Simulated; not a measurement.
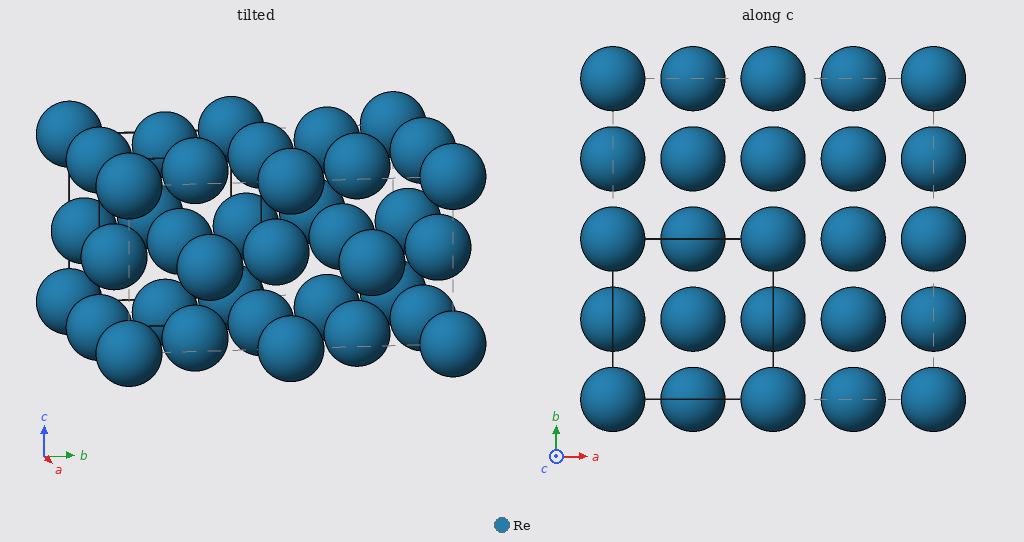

Shown here is a spheres-only view of the crystal, taken slightly off an axis and along the c axis. A block of 2×2×1 cells is shown, with one drawn cell (a repeat of the simulation cell) in solid outline.

Explain the picture.

The element is rhenium. Strictly the space group is I4/mmm (No. 139, within 0.01 Å). It is a distorted form of a face-centred cubic structure, space group Fm-3m (No. 225) within 0.25 Å: face-centred cubic (Cu type). The cell holds four atoms. Around each Re lie twelve Re in a cuboctahedral arrangement.

The initial geometry was a structure as deposited in the Crystallography Open Database. The cell was then strained or its atoms displaced on purpose. It was the input of a calculation with the program.

At this level of theory the cell isn't at rest (stretched, at -18 GPa), so its distances can differ from those at equilibrium, the more so the softer the solid.

Run time: the run behind this took 18 s of wall time on one thread of Arm Neoverse V2, with a peak memory of 0.66 GiB. The host was shared, so the time is rough. The program was a development build.
